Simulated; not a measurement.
## Band-structure calculation of CrSBr (part 2 of 2)

The same run, continued: CrSBr (12 atoms in the cell); DFT PBE+U+D3(BJ), scalar-relativistic, plane waves, PAW, Ueff = 3.7 eV on Cr d, spin-polarised; cutoff 420 eV, 6×4×2 k-mesh, Gaussian smearing of 0.05 eV, collinear spins. The structure derives from a Materials Project entry.

Geometry of the input (Å; fractional positions):
```
-3.5551  0.0000  0.0000
0.0000  -0.0195  -7.7981
0.0000  -9.6311  -0.0236
Cr -0.5000  -0.8723  -0.0003
Cr 0.0000  -0.1277  -0.2497
S  -0.5000  -0.9182  -0.2488
S  0.0000  -0.0818  -0.0012
Br 0.0000  -0.6427  0.0004
Br -0.5000  -0.3573  -0.2504
Cr -0.5000  -0.8723  0.4997
Cr 0.0000  -0.1277  0.2503
S  -0.5000  -0.9182  0.2512
S  0.0000  -0.0818  0.4988
Br 0.0000  -0.6427  0.5004
Br -0.5000  -0.3573  0.2496
```

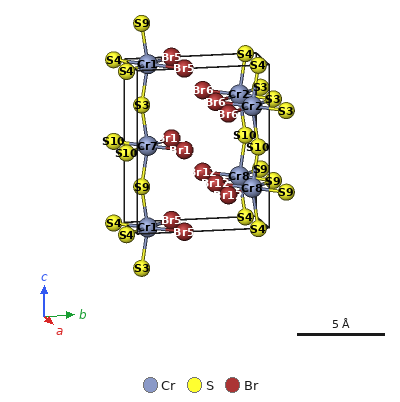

**Figure 1.** The structure (ball-and-stick view of the cell of the calculation, seen slightly off an axis; bonded neighbours outside the cell are drawn too; atoms are numbered from 1 in the order of the input).

The program's output, continued
```
--- Per-component energies (eV) ---
  E_band       = -1327.379977
  E_kinetic    = 2323.176021
  E_local      = -12134.805351  (includes V_loc(G=0)·N_el)
  E_nonlocal   = 722.546595
  E_hartree    = 5140.658786
  E_xc         = -1999.662143
  E_vxc        = -1469.032949  (∫ρ·V_xc dr)
  E_hubbard    = 7.769665  (on-site DFT+U / exact-exchange correction)
  E_vhub       = -18.756928  (the Hubbard potential's part of the band-sum identity)
  E_paw        = -16176.120225  (= ΣΔE_a)
  E_vpaw       = -1031.827404  (= ΣTr[D̂ρ^β])
  E_aug_tail   = 0.001522  (compensation charges beyond the density's cutoff)
  E_ewald      = -6135.943266
  E_disp       = -4.237036  (pairwise vdW)
  E_smearing   = -0.000000  (= −TS)
  E_closure    = -0.000000  (closes the sum)
  Σ components = -28256.615432   (vs F -28256.615432, Δ=0.00e0)
--- Forces (eV/Å), atoms counted from 1 ---
  atom   1  Cr    -0.00000000    -0.00009399    -0.00164833
  atom   2  Cr     0.00000000     0.00009399     0.00164833
  atom   3  S      0.00000000     0.00004461     0.00013990
  atom   4  S     -0.00000000    -0.00004461    -0.00013990
  atom   5  Br     0.00000000    -0.00019338     0.00008558
  atom   6  Br    -0.00000000     0.00019338    -0.00008558
  atom   7  Cr    -0.00000000    -0.00009330    -0.00164834
  atom   8  Cr     0.00000000     0.00009330     0.00164834
  atom   9  S      0.00000000     0.00004351     0.00014120
  atom  10  S     -0.00000000    -0.00004351    -0.00014120
  atom  11  Br     0.00000000    -0.00019324     0.00008539
  atom  12  Br    -0.00000000     0.00019324    -0.00008539
  max |Σ_I F_I| component: 2.71e-20 eV/Å
--- Stress (GPa, compression-positive) ---
        0.009721      -0.000000       0.000000
       -0.000000       0.004616       0.000655
        0.000000       0.000655      -0.026553
  P = ⅓ Tr σ = -0.0041 GPa (-0.041 kbar)
--- Band table (eV; the first three rows and the last of 48) ---
  k-point 0 ↑: bands = ["-66.9649", "-66.9645", "-63.6631", "-63.6622", "-38.3662", "-38.3615", "-38.2799", "-38.2760", "-38.2714", "-38.2691", "-35.1104", "-35.1045", "-35.0297", "-35.0253", "-35.0251", "-35.0224", "-8.6856", "-8.3914", "-8.3903", "-8.2122", "-7.2020", "-6.4991", "-6.4404", "-5.6801", "0.5367", "0.5929", "1.0516", "1.3121", "1.6235", "2.2760", "2.3789", "2.4831", "2.5446", "2.6549", "2.6937", "2.8119", "3.1505", "3.3422", "3.4209", "3.7667", "3.7703", "4.0678", "4.0969", "4.1161", "4.1772", "4.6198", "4.6545", "4.8105", "4.8298", "4.9063", "5.0534", "5.4077", "5.6574", "5.7381", "7.1022", "7.1701", "7.8365", "7.9660", "8.8788", "9.0208", "9.4371", "9.6745", "9.8728", "9.9047", "9.9951", "10.0205", "10.0282", "10.2543", "11.3371", "11.3957", "11.9043", "11.9539", "13.4673", "13.7152", "13.8666", "13.9518", "13.9944", "14.5858", "14.8994", "15.0022", "15.0351", "15.0947", "15.2984", "15.3814", "15.5403", "16.0411", "16.1565", "16.1682", "16.9325", "17.0968", "17.4138", "17.4140", "17.5239", "17.7484", "17.7798", "17.9093"]
  k-point 1 ↑: bands = ["-66.9650", "-66.9645", "-63.6631", "-63.6622", "-38.3661", "-38.3615", "-38.2799", "-38.2760", "-38.2714", "-38.2691", "-35.1104", "-35.1045", "-35.0297", "-35.0253", "-35.0251", "-35.0224", "-8.5990", "-8.5723", "-8.2699", "-8.2387", "-7.0387", "-6.9648", "-5.9416", "-5.8650", "0.4300", "0.4824", "1.2110", "1.3597", "1.6651", "2.1113", "2.2862", "2.4439", "2.5918", "2.7044", "2.8582", "3.1285", "3.1362", "3.3421", "3.4597", "3.8590", "3.8592", "3.9347", "4.0308", "4.0881", "4.3032", "4.3551", "4.3691", "4.6661", "4.9097", "5.0274", "5.2477", "5.3306", "5.3578", "5.5132", "7.1423", "7.7996", "7.8738", "7.9355", "8.8833", "9.0541", "9.4916", "9.6553", "9.6788", "9.7940", "9.9616", "10.0080", "10.0694", "10.1824", "11.8680", "11.9284", "12.1579", "12.1949", "12.9199", "13.1561", "13.1621", "13.1689", "13.7024", "14.2394", "14.9198", "14.9976", "14.9998", "15.2772", "15.5404", "15.5985", "16.2010", "16.3312", "16.4378", "16.5196", "16.5469", "16.6611", "17.0615", "17.2959", "17.7977", "18.0849", "18.5037", "18.5382"]
  k-point 2 ↑: bands = ["-66.9650", "-66.9645", "-63.6631", "-63.6622", "-38.3661", "-38.3615", "-38.2799", "-38.2760", "-38.2714", "-38.2691", "-35.1104", "-35.1045", "-35.0297", "-35.0253", "-35.0251", "-35.0224", "-8.6375", "-8.3914", "-8.3880", "-8.2865", "-7.1743", "-6.5047", "-6.4464", "-5.6797", "0.5836", "0.6520", "1.0838", "1.2908", "1.7082", "2.2756", "2.3539", "2.4139", "2.4798", "2.6740", "2.8190", "2.8567", "3.1270", "3.3097", "3.4583", "3.6883", "3.7576", "3.7672", "3.9439", "4.0222", "4.3214", "4.3702", "4.8385", "4.8763", "4.9122", "5.0618", "5.1800", "5.2876", "5.5786", "5.6443", "7.1019", "7.1730", "7.8562", "7.9470", "8.9106", "9.0292", "9.4530", "9.6419", "9.8606", "9.9027", "9.9429", "10.0356", "10.0430", "10.2498", "11.5984", "11.8613", "12.1594", "12.2507", "13.2935", "13.5902", "13.9080", "14.0301", "14.0999", "14.2843", "14.7867", "14.8258", "15.0984", "15.2077", "15.2401", "15.2620", "15.3253", "15.9748", "16.1051", "16.7443", "16.9207", "16.9396", "16.9524", "17.1060", "17.5882", "17.8344", "17.9837", "18.0087"]
  k-point 23 ↓: bands = ["-66.9641", "-66.9641", "-63.6617", "-63.6617", "-38.3628", "-38.3628", "-38.2854", "-38.2854", "-38.2756", "-38.2756", "-35.1062", "-35.1062", "-35.0426", "-35.0426", "-35.0243", "-35.0243", "-8.0359", "-8.0359", "-7.9956", "-7.9956", "-6.1745", "-6.1745", "-6.0574", "-6.0574", "0.4653", "0.4653", "1.0493", "1.0493", "1.7971", "1.7971", "1.9910", "1.9910", "2.1644", "2.1644", "2.3554", "2.3554", "3.0228", "3.0228", "3.2319", "3.2319", "3.4458", "3.4458", "3.6433", "3.6433", "3.8547", "3.8547", "3.9443", "3.9443", "4.3393", "4.3393", "4.6679", "4.6679", "4.9638", "4.9638", "7.3328", "7.3328", "7.6452", "7.6452", "9.2554", "9.2554", "9.4727", "9.4727", "9.6992", "9.6992", "10.1013", "10.1013", "10.3154", "10.3154", "12.3711", "12.3711", "12.8534", "12.8534", "13.4559", "13.4559", "13.5025", "13.5025", "14.3647", "14.3647", "14.4378", "14.4378", "15.1908", "15.1908", "15.2624", "15.2624", "16.4128", "16.4128", "16.4672", "16.4672", "16.6224", "16.6224", "16.6609", "16.6609", "17.3004", "17.3004", "17.3349", "17.3349"]
Occupation matrices written to [file]
--- Löwdin populations: 12 sites ---
  site symbol       q [e]    m [muB]
     0     Cr     13.1778     3.3973
     1     Cr     13.1778     3.3973
     2      S      6.4226    -0.2294
     3      S      6.4226    -0.2294
     4     Br      7.2389    -0.0826
     5     Br      7.2389    -0.0826
     6     Cr     13.1778    -3.3973
     7     Cr     13.1778    -3.3973
     8      S      6.4226     0.2294
     9      S      6.4226     0.2294
    10     Br      7.2389     0.0826
    11     Br      7.2389     0.0826
  spilling = 0.005950 (of n_electrons = 108.000000)
--- Occupation matrices: 4 shells (run DFT+U table (all-electron-ortho-atomic); ε = 1.58e-3) ---
  Cr0 d_3D: site group Cs (m)
  Cr0 d_3D up     Tr n = 3.9969  λ = 0.501 0.529 0.989 0.989 0.989  [x2-y2 0.75 A'(1.00) | xz 1.00 A''(1.00) | 3× xy 0.33 A'(0.67)]
  Cr0 d_3D dn     Tr n = 0.6377  λ = 0.054 0.058 0.058 0.218 0.251  [yz 0.95 A'(1.00) | 2× xy 0.50 A'(0.50) | x2-y2 0.76 A'(1.00) | xz 1.00 A''(1.00)]
  Cr1 d_3D: site group Cs (m)
  Cr1 d_3D up     Tr n = 3.9969  λ = 0.501 0.529 0.989 0.989 0.989  [x2-y2 0.75 A'(1.00) | xz 1.00 A''(1.00) | 3× xy 0.33 A'(0.67)]
  Cr1 d_3D dn     Tr n = 0.6377  λ = 0.054 0.058 0.058 0.218 0.251  [yz 0.95 A'(1.00) | 2× xy 0.50 A'(0.50) | x2-y2 0.76 A'(1.00) | xz 1.00 A''(1.00)]
  Cr6 d_3D: site group Cs (m)
  Cr6 d_3D up     Tr n = 0.6377  λ = 0.054 0.058 0.058 0.218 0.251  [yz 0.95 A'(1.00) | 2× xy 0.50 A'(0.50) | x2-y2 0.76 A'(1.00) | xz 1.00 A''(1.00)]
  Cr6 d_3D dn     Tr n = 3.9969  λ = 0.501 0.529 0.989 0.989 0.989  [x2-y2 0.75 A'(1.00) | xz 1.00 A''(1.00) | 3× xy 0.33 A'(0.67)]
  Cr7 d_3D: site group Cs (m)
  Cr7 d_3D up     Tr n = 0.6377  λ = 0.054 0.058 0.058 0.218 0.251  [yz 0.95 A'(1.00) | 2× xy 0.50 A'(0.50) | x2-y2 0.76 A'(1.00) | xz 1.00 A''(1.00)]
  Cr7 d_3D dn     Tr n = 3.9969  λ = 0.501 0.529 0.989 0.989 0.989  [x2-y2 0.75 A'(1.00) | xz 1.00 A''(1.00) | 3× xy 0.33 A'(0.67)]
  Tr n, λ and their labels are of the run-group-symmetrised matrices; stabiliser: 8 of 16 elements of G0×{1,Θ} (closed), max defect 3.0e-7 at τ = 3.4e-4
```

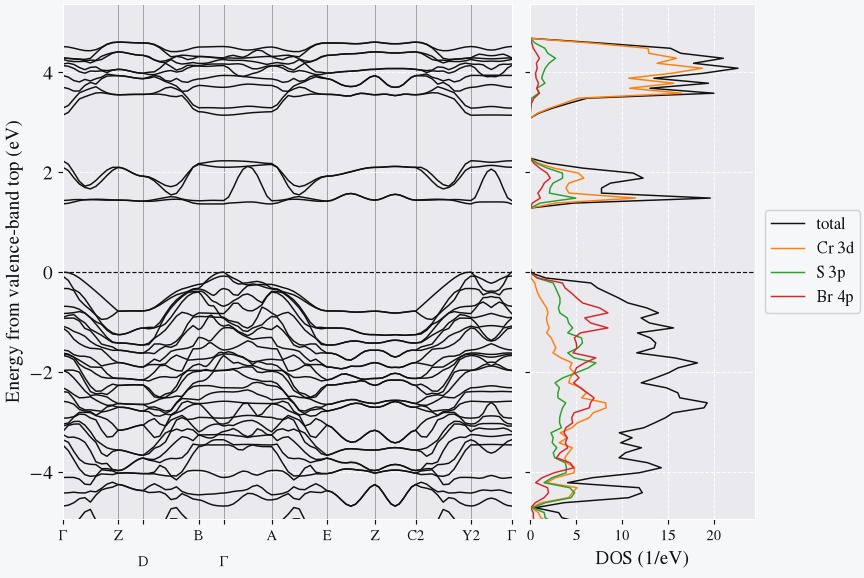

**Figure 2.** Band structure along Γ–Z–D–B–Γ–A–E–Z–C2–Y2–Γ and density of states (projected on Löwdin-orthogonalised atomic shells), with energies from the valence-band top. There is a gap of 1.36 eV on this path, direct, at Γ.

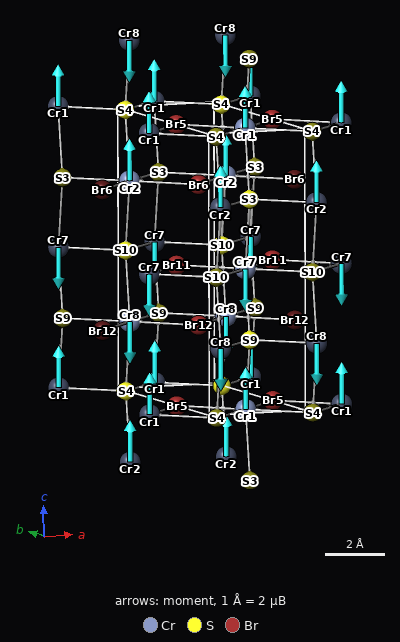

**Figure 3.** Magnetic moments of the sites as teal arrows (ball-and-stick view of the cell of the calculation, seen slightly off an axis; neighbours outside the cell are drawn fainter; atoms are numbered from 1 in the order of the input); small moments hardly show. The run is collinear, so the axis drawn is arbitrary. Site moments: Cr7, Cr8 (−3.00 μB); Cr1, Cr2 (3.00 μB); S9, S10 (0.15 μB); S3, S4 (−0.15 μB); Br5, Br6 (−0.07 μB); Br11, Br12 (0.07 μB). They are counted near the atoms and needn't add up to the moment of the cell.

Time and hardware: the run behind this (12 atoms in its input, 2 SCF iterations) took 46 s of wall time on 8 threads of Arm Neoverse V2, with a peak memory of 3.9 GiB. The command was `dft run input.yaml --threads 8 --pin off --max-ram 22528MiB --backend cpu --events-out ev --progress --plain --runs-dir out`. The host was shared, and the program was a development build.
